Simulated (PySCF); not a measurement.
**Charges calculation, with input and output: CF₄**

- system: CF₄ (5 atoms in the cell)
- method: Kohn-Sham DFT of a periodic cell in Gaussian orbitals, BP86 with D4, 6-31g* (all-electron), no spin polarisation (PySCF 2.14.0)

It belongs to a series of runs on one base structure; here: atoms moved at random by about 0.05 A.

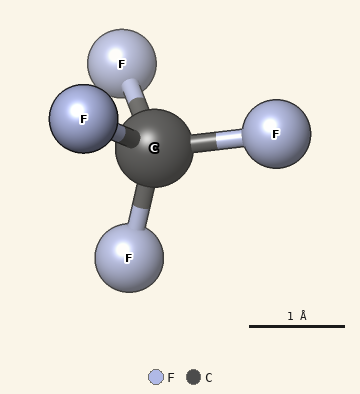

The input geometry (ball-and-stick view of the molecule without its box, seen at a tilt). Bond lengths as drawn: C–F 1.25 to 1.36 Å.

## The input
```python
import json
import numpy as np
from pyscf.pbc import gto, scf, dft, df

cell = gto.Cell()
cell.basis = '6-31g*'
cell.fromfile('CF4.xyz')
cell.exp_to_discard = 0
cell.precision = 1e-08
cell.max_memory = 2520  # MB
cell.verbose = 4
cell.build()

res = {}
from pyscf.dispersion import dftd4
d = dftd4.DFTD4Dispersion(cell, xc='bp86', atm=True).get_dispersion(grad=True)
print('dispersion energy = %.10f' % d['energy'])
res['e_disp'] = float(d['energy'])

kpts = cell.make_kpts([1, 1, 1])
mf = dft.KRKS(cell, kpts, xc='bp86')
mf = mf.density_fit()
mf.with_df._cderi = 'cderi.h5'  # three-centre integrals saved by an earlier run on this cell, basis and mesh
mf.conv_tol = 1e-07
mf.max_cycle = 60

mf.kernel()
res.update(converged=bool(mf.converged), e_tot=mf.e_tot, nelec=cell.nelectron, nao=cell.nao, mesh=list(map(int, cell.mesh)), a=cell.lattice_vectors().tolist(), coords=cell.atom_coords().tolist(),
           mo_energy=[np.real(x).tolist() for x in mf.mo_energy], mo_occ=[np.real(x).tolist() for x in mf.mo_occ])
res.update(kpts=cell.get_scaled_kpts(kpts).tolist())
res['parts'] = {k: float(np.real(v)) for k, v in mf.scf_summary.items() if np.isscalar(v)}
json.dump(res, open('results.json', 'w'))
if not mf.converged:
    raise SystemExit('SCF not converged')

print('levels (eV)')
for i, kp in enumerate(res['kpts'][:40]):
    print('k %7.4f %7.4f %7.4f  ' % tuple(kp), ' '.join('%.3f' % (x * 27.211386) for x in res['mo_energy'][i][:26]))

# Mulliken populations
dm, s = np.asarray(mf.make_rdm1()), np.asarray(mf.get_ovlp())
sites = cell.aoslice_by_atom()[:, 2:]
tot = np.einsum('kij,kji->i', dm, s).real / len(kpts)
res['mulliken'] = [cell.atom_charge(i) - tot[a0:a1].sum() for i, (a0, a1) in enumerate(sites)]
print('Mulliken charges', np.round(res['mulliken'], 5))
res['meta_lowdin'] = mf.mulliken_meta()[1].tolist()
res['done'] = True
json.dump(res, open('results.json', 'w'))
```

## File CF4.xyz
```
5
Lattice="12.0000000000 0.0000000000 0.0000000000 0.0000000000 11.0000000000 0.0000000000 0.0000000000 0.0000000000 11.0000000000" Properties=species:S:1:pos:R:3 pbc="T T T"
F      4.9753320000      5.3776360000      6.4789780000
C      5.8677000000      5.2592210000      5.5252340000
F      7.0354440000      4.8355340000      5.9371950000
F      5.4287160000      4.5506780000      4.5886940000
F      6.0592560000      6.5202390000      5.0593290000
```

Run on 2 threads of Intel Xeon @ 2.70GHz, 189 GiB of memory available, shared host.

Command:
```bash
OMP_NUM_THREADS=2 python -u run.py > log
```

## What the program printed
```
Discarded 0 diffused primitive functions, 0 contracted functions
dispersion energy = -0.0027154575

******** <class 'pyscf.pbc.dft.krks.KRKS'> ********
method = KRKS
initial guess = minao
damping factor = 0
level_shift factor = 0
DIIS = <class 'pyscf.scf.diis.CDIIS'>
diis_start_cycle = 1
diis_space = 8
diis_damp = 0
SCF conv_tol = 1e-07
SCF conv_tol_grad = None
SCF max_cycles = 60
direct_scf = True
direct_scf_tol = 1e-13

******** PBC SCF flags ********
N kpts = 1
Exchange divergence treatment (exxdiv) = ewald
    madelung (= occupied orbital energy shift) = 0.13224932910137915
    Total energy shift due to Ewald probe charge = -1/2 * Nelec*madelung = -2.77723591113
DF object = <pyscf.pbc.df.df.GDF object>
XC functionals = bp86
small_rho_cutoff = 0
radial grids:
    Treutler-Ahlrichs [JCP 102, 346 (1995); DOI:10.1063/1.469408] (M4) radial grids

becke partition: Becke, JCP 88, 2547 (1988); DOI:10.1063/1.454033
pruning grids: <function nwchem_prune>
grids dens level: 3
symmetrized grids: False
atomic radii adjust function: <function treutler_atomic_radii_adjust>
Set gradient conv threshold to 0.000316228

******** <class 'pyscf.pbc.df.rsdf_builder._RSNucBuilder'> ********
mesh = [43 39 39] (65403 PWs)
ke_cutoff = 16.491259992236976
omega = 0.5109509378179604
exclude_d_aux = False
exclude_dd_block = True
j2c_eig_always = False
has_long_range = True
tot grids = 71166
cell vol = 9798.58169  sum(weights) = 9780.93901
nelec by numeric integration = 41.999999961253884
init E= -438.686351385349
  HOMO = -0.385011906715  LUMO = 0.188281647411  gap/eV = 15.60011
nelec by numeric integration = 41.99999908910833
cycle= 1 E= -437.299630939171  delta_E= 1.39  |g|= 0.993  |ddm|= 2.32
  HOMO = -0.261996131413  LUMO = 0.0706471467438  gap/eV = 9.05168
nelec by numeric integration = 41.99999922724236
cycle= 2 E= -436.920092474987  delta_E= 0.38  |g|= 1.87  |ddm|= 1.47
  HOMO = -0.334513343938  LUMO = 0.141390481442  gap/eV = 12.95000
nelec by numeric integration = 41.99999905615165
cycle= 3 E= -437.461530775809  delta_E= -0.541  |g|= 0.0656  |ddm|= 0.987
  HOMO = -0.329604539958  LUMO = 0.135159478587  gap/eV = 12.64687
nelec by numeric integration = 41.99999911238122
cycle= 4 E= -437.461552725587  delta_E= -2.19e-05  |g|= 0.0655  |ddm|= 0.0783
  HOMO = -0.33413610568  LUMO = 0.13575105401  gap/eV = 12.78628
nelec by numeric integration = 41.99999907844642
cycle= 5 E= -437.462210955302  delta_E= -0.000658  |g|= 0.00716  |ddm|= 0.0393
  HOMO = -0.332977939856  LUMO = 0.137232112028  gap/eV = 12.79507
nelec by numeric integration = 41.99999908156475
cycle= 6 E= -437.462220538252  delta_E= -9.58e-06  |g|= 0.00147  |ddm|= 0.00553
  HOMO = -0.333146071163  LUMO = 0.137149250785  gap/eV = 12.79739
nelec by numeric integration = 41.9999990805823
cycle= 7 E= -437.462220744791  delta_E= -2.07e-07  |g|= 0.000737  |ddm|= 0.00111
  HOMO = -0.333161881475  LUMO = 0.137122229152  gap/eV = 12.79708
nelec by numeric integration = 41.999999081025436
cycle= 8 E= -437.462220827093  delta_E= -8.23e-08  |g|= 9.01e-05  |ddm|= 0.000459
  HOMO = -0.333165147392  LUMO = 0.137136858999  gap/eV = 12.79757
nelec by numeric integration = 41.999999080895904
Extra cycle  E= -437.462220824835  delta_E= 2.26e-09  |g|= 0.000149  |ddm|= 0.000133
converged SCF energy = -437.462220824835
levels (eV)
k  0.0000  0.0000  0.0000   -662.647 -662.240 -662.144 -661.364 -277.818 -34.529 -31.657 -31.235 -30.185 -17.427 -15.381 -15.304 -14.972 -11.547 -11.408 -10.870 -10.837 -10.536 -9.668 -9.177 -9.066 3.732 4.522 5.309 5.943 12.109
Mulliken charges [-0.22431  0.88698 -0.21986 -0.1673  -0.27551]
 ** Mulliken pop on meta-lowdin orthogonal AOs **
 ** Mulliken pop  **
pop of  0 F 1s            1.99996
pop of  0 F 2s            1.82646
pop of  0 F 3s            0.00428
pop of  0 F 2px           1.73372
pop of  0 F 2py           1.91215
pop of  0 F 2pz           1.72779
pop of  0 F 3px           0.00164
pop of  0 F 3py           0.00167
pop of  0 F 3pz           0.00162
pop of  0 F 3dxy          0.00121
pop of  0 F 3dyz          0.00133
pop of  0 F 3dz^2         0.00238
pop of  0 F 3dxz          0.00495
pop of  0 F 3dx2-y2       0.00175
pop of  1 C 1s            1.99987
pop of  1 C 2s            0.77946
pop of  1 C 3s            0.02192
pop of  1 C 2px           0.72995
pop of  1 C 2py           0.73523
pop of  1 C 2pz           0.72994
pop of  1 C 3px           0.02948
pop of  1 C 3py           0.02784
pop of  1 C 3pz           0.02995
pop of  1 C 3dxy          0.00561
pop of  1 C 3dyz          0.00602
pop of  1 C 3dz^2         0.00561
pop of  1 C 3dxz          0.00647
pop of  1 C 3dx2-y2       0.00614
pop of  2 F 1s            1.99996
pop of  2 F 2s            1.82490
pop of  2 F 3s            0.00426
pop of  2 F 2px           1.60623
pop of  2 F 2py           1.88072
pop of  2 F 2pz           1.88376
pop of  2 F 3px           0.00163
pop of  2 F 3py           0.00171
pop of  2 F 3pz           0.00164
pop of  2 F 3dxy          0.00305
pop of  2 F 3dyz          0.00064
pop of  2 F 3dz^2         0.00157
pop of  2 F 3dxz          0.00301
pop of  2 F 3dx2-y2       0.00345
pop of  3 F 1s            1.99996
pop of  3 F 2s            1.79465
pop of  3 F 3s            0.00446
pop of  3 F 2px           1.86332
pop of  3 F 2py           1.79481
pop of  3 F 2pz           1.70565
pop of  3 F 3px           0.00206
pop of  3 F 3py           0.00198
pop of  3 F 3pz           0.00201
pop of  3 F 3dxy          0.00182
pop of  3 F 3dyz          0.00496
pop of  3 F 3dz^2         0.00300
pop of  3 F 3dxz          0.00288
pop of  3 F 3dx2-y2       0.00136
pop of  4 F 1s            1.99996
pop of  4 F 2s            1.84972
pop of  4 F 3s            0.00422
pop of  4 F 2px           1.92595
pop of  4 F 2py           1.58581
pop of  4 F 2pz           1.88607
pop of  4 F 3px           0.00156
pop of  4 F 3py           0.00131
pop of  4 F 3pz           0.00154
pop of  4 F 3dxy          0.00202
pop of  4 F 3dyz          0.00290
pop of  4 F 3dz^2         0.00131
pop of  4 F 3dxz          0.00038
pop of  4 F 3dx2-y2       0.00339
 ** Mulliken atomic charges  **
charge of    0F =     -0.22091
charge of    1C =      0.88652
charge of    2F =     -0.21653
charge of    3F =     -0.18293
charge of    4F =     -0.26614
```

## Summary

```tsv
quantity	value
outcome	converged
electrons in bands	42
free energy	−11904.0274 eV
total energy	−11904.0274 eV
dispersion energy	−0.0739 eV
Fermi energy of the self-consistent step	−9.066 eV
gap on the k-point mesh	12.80 eV
wall time	9.9 s (CPU time 17 s)
peak memory	1.9 GiB
```
